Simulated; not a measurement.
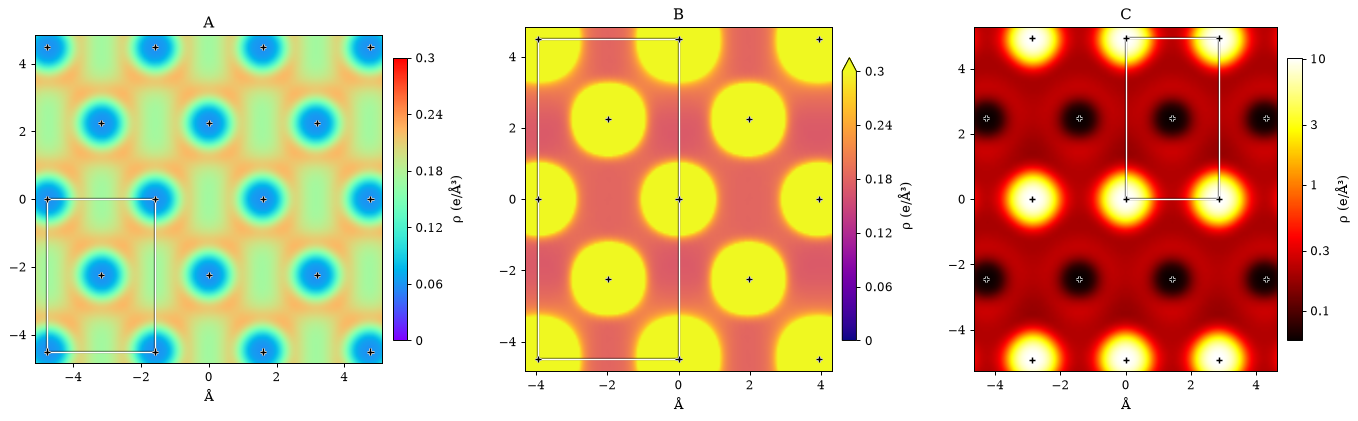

The valence pseudo-density of 3 systems, each on a plane through atoms (crosses mark nuclei in the plane).

Method: Kohn-Sham DFT of a periodic cell, r2SCAN, built-in PAW.

System 1: Ti₃Nb, the (010) plane of the conventional cell. Space group I4/mmm; a structure from a database of computed crystals, not necessarily the ambient phase.

```yaml
crystal:
  lattice:
    - [3.95514, 0.00000, 0.00000]
    - [0.00000, 3.95514, 0.00000]
    - [0.00000, 0.00000, 8.98302]
  atoms:
    - { symbol: Nb, position: [0.00000, 0.00000, 0.00000] }
    - { symbol: Nb, position: [0.50000, 0.50000, 0.50000] }
    - { symbol: Ti, position: [0.00000, 0.00000, 0.50000] }
    - { symbol: Ti, position: [0.50000, 0.50000, 0.00000] }
    - { symbol: Ti, position: [0.50000, 0.00000, 0.25000] }
    - { symbol: Ti, position: [0.00000, 0.50000, 0.75000] }
    - { symbol: Ti, position: [0.00000, 0.50000, 0.25000] }
    - { symbol: Ti, position: [0.50000, 0.00000, 0.75000] }
```

System 2: Al, the (011) plane of the conventional cell. Space group Im-3m; a structure from a database of computed crystals, not necessarily the ambient phase.

```cif
data_structure
_symmetry_space_group_name_H-M 'P 1'
_symmetry_Int_Tables_number 1
_cell_length_a 3.1824
_cell_length_b 3.1824
_cell_length_c 3.1824
_cell_angle_alpha 90.000
_cell_angle_beta 90.000
_cell_angle_gamma 90.000
_cell_volume 32.23
loop_
_atom_site_label
_atom_site_type_symbol
_atom_site_fract_x
_atom_site_fract_y
_atom_site_fract_z
_atom_site_occupancy
Al1 Al 0.00000 0.00000 0.00000 1
Al2 Al 0.50000 0.50000 0.50000 1
```

System 3: TiAl₃, the (010) plane of the conventional cell. Space group Pmm2; a structure from a database of computed crystals, not necessarily the ambient phase; computed pressure about −4 GPa in this cell.

```
Ti Al
1.0
     2.85848    0.00000    0.00000
     0.00000    4.71227    0.00000
     0.00000    0.00000    4.93320
Ti Al
1 3
Direct
  0.00000 0.50000 0.16592
  0.00000 0.00000 0.83590
  0.50000 0.00000 0.33091
  0.50000 0.50000 0.66727
```

Question: Match each panel to its system.

Answer: Panel A is system 2, Al: the plane holds Al. Al–Al (2.76 Å): ρ is about 0.22 e/Å³ halfway. Panel B is system 1, Ti₃Nb: the plane holds Nb and Ti. Ti–Ti (2.99 Å): ρ at the midpoint is about 0.19 e/Å³. Panel C is system 3, TiAl₃: the plane holds Ti and Al. Al–Al (2.86 Å): the density is about 0.22 e/Å³ at the midpoint.

Wall times: r2SCAN band structure, 0.74 s; r2SCAN single point (2 runs, 4 atoms), 15 to 17 s each. They ran on 2 threads of Arm Neoverse V1 or Arm Neoverse V2. Launch command: `dft run input.yaml --threads 2 --pin off --max-ram 5632MiB --backend cpu --events-out ev --progress --plain --runs-dir out`. The times give a sense of scale, and aren't a controlled comparison. The hosts were shared, and the program was a development build.
